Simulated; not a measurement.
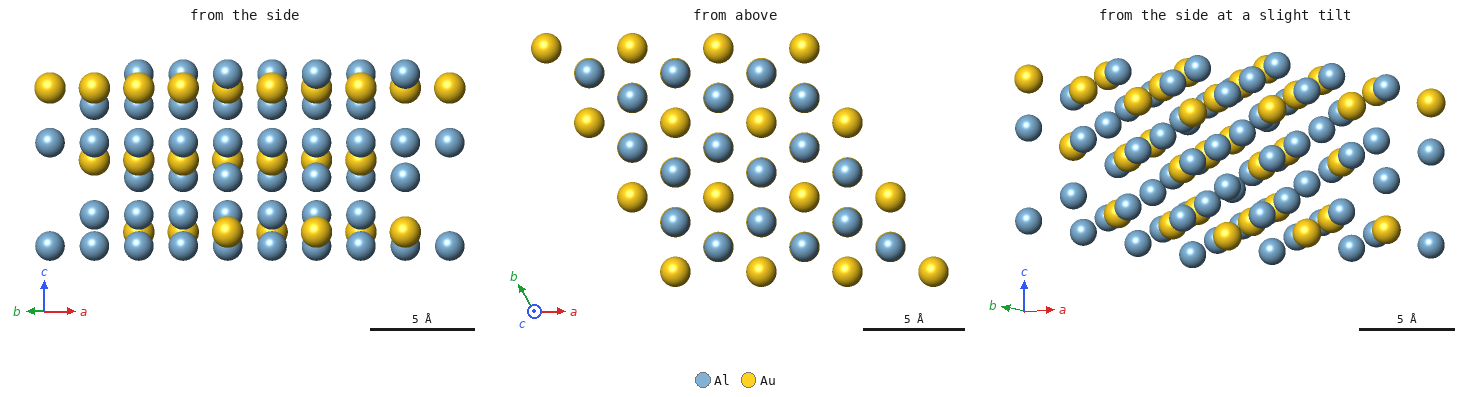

A spheres-only picture of a periodic slab, seen from the side, from above and from the side at a slight tilt. The surface normal points up in side views; the vacuum is left out. 3×3 cells are drawn in the plane, with atoms at the edges repeated.

The cell holds 6 Al, 3 Au. The slab was cut from bulk Al2Au (Fm-3m).

Which species face the vacuum on either side?

Answer. The top face ends in Al, the bottom face in Al. The two faces are alike.

How thick is it?

Answer. About 8 Å from the lowest to the highest atom.

Count the planes and say what each contains, starting at the top.

Answer. Nine planes: Al / Au / Al / Al / Au / Al / Al / Au / Al.

Give the Miller indices of the face.

Answer. (1 1 1).

The numbers come from an electronic-structure code, DFT PBE, scalar-relativistic, plane waves, PAW, using a 420 eV plane-wave basis, a 9×9×1 grid in reciprocal space, Gaussian smearing of 0.1 eV, no spin polarisation.

Estimate the work function for the two faces.

Answer. 4.17 eV on both faces.

Its origin is a structure based on an entry of the Crystallography Open Database, from which, or from its relaxed cell, a slab was cut. The atoms were relaxed in a fixed cell with DFT PBE, scalar-relativistic, plane waves, PAW.

Cost: the PBE relaxation behind this (9 atoms in its input) took 80 s of wall time on 2 threads of Intel Xeon Platinum 8488C (Sapphire Rapids), with a peak memory of 0.67 GiB. The command was `dft run input.yaml --threads 2 --pin off --max-ram 4096MiB --backend cpu --events-out ev --progress --plain --runs-dir out`. The host was shared, and the program was a development build.
